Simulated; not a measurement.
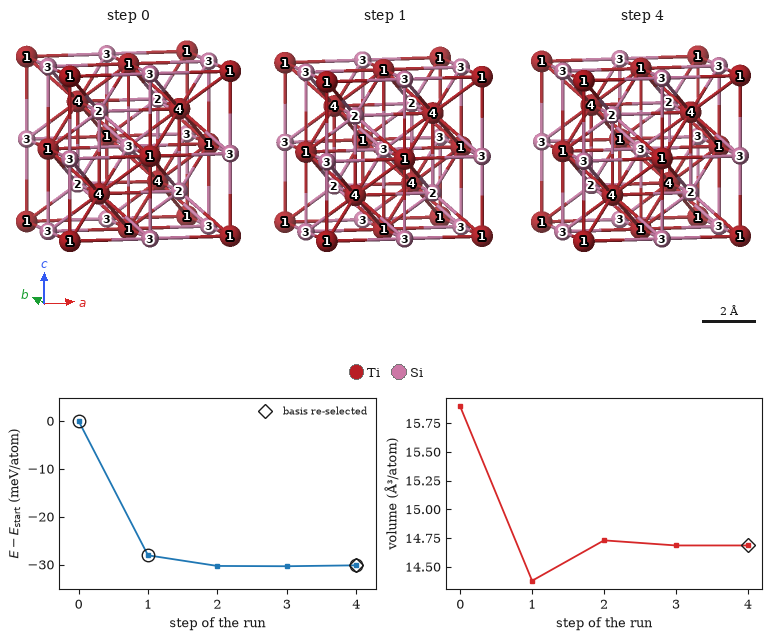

Frames of a relaxation of crystalline TiSi (set up in Fd-3m), marked on the history of the run. Style: ball-and-stick. Shown: the conventional cell (4 times the calculation's cell), slightly off an axis. Lengths and directions refer to the drawn axes.

Case: 2 of 4 Ti sites taken by Si, cell and atoms relaxed.

Theory: DFT PBE, scalar-relativistic, plane waves, PAW.

Input file:
```yaml
crystal:
  lattice:
    - [0.0, -3.167855771, 3.167855771]
    - [3.167855771, -3.167855771, 0.0]
    - [3.167855771, 0.0, 3.167855771]
  atoms:
    - { symbol: Ti, position: [0.0, 0.0, 0.0] }
    - { symbol: Si, position: [0.25, 0.25, 0.25] }
    - { symbol: Si, position: [0.5, 0.5, 0.5] }
    - { symbol: Ti, position: [0.75, 0.75, 0.75] }
basis:
  ecutwfc: 420
kpoints:
  mp_grid: { grid: [12, 12, 12] }
hamiltonian:
  xc: pbe
scf:
  occupations: { method: gaussian, width: 0.1 }
output:
  forces: true
  stress: true
  eigenvalues: true
  write_density: true
  write_potential: true
  elf: true
  volumetric_format: npy
relax:
  adjacent_minimum: "off"
  f_tol: 0.015
  max_steps: 60
  cell: { stress_tol: 0.15 }
```

Command:
```bash
dft run input.yaml --threads 1 --pin off --max-ram 2560MiB --backend cpu --events-out ev --progress --plain --runs-dir out
```

Q: Describe the path.

A: No atom moves by more than 0.005 Å relative to the cell. Cell: a = b = c 6.336 → 6.171 Å (−2.6 %). Volume −7.6 %. Near-neighbour distances that change, for instance: Si2–Ti4 3.168 → 3.085 Å, Si3–Ti4 2.743 → 2.672 Å, Ti1–Ti4 2.743 → 2.672 Å. The space group stays Fd-3m (No. 227). After 3 accepted moves (4 points after the start) the energy has fallen by 30.1 meV per atom. All forces vanish by symmetry, so only the cell relaxes. Pressure: −7.48 GPa at the start and −0.01 GPa at the end. The SCF was repeated once at an unchanged geometry on a basis and grid sized afresh for the cell, which shifted the energy by 0.2 meV per atom at most. The run took roughly 50 core-seconds on a shared host. Energy changes below include the shifts from bases selected anew. From step 0 to 1: volume −9.5 %, energy −28.1 meV per atom. From step 1 to 4: volume +2.1 %, energy −2.1 meV per atom.

```json
{"step": "0", "E − E(0), meV/atom": "0.00", "pressure, GPa": "-7.48", "volume, Å³/atom": "15.895", "note": ""}
{"step": "1", "E − E(0), meV/atom": "-28.05", "pressure, GPa": "2.50", "volume, Å³/atom": "14.379", "note": ""}
{"step": "2", "E − E(0), meV/atom": "-30.28", "pressure, GPa": "-0.35", "volume, Å³/atom": "14.730", "note": ""}
{"step": "3", "E − E(0), meV/atom": "-30.33", "pressure, GPa": "-0.01", "volume, Å³/atom": "14.686", "note": ""}
{"step": "4", "E − E(0), meV/atom": "-30.15", "pressure, GPa": "-0.01", "volume, Å³/atom": "14.686", "note": "same geometry, new basis"}
```
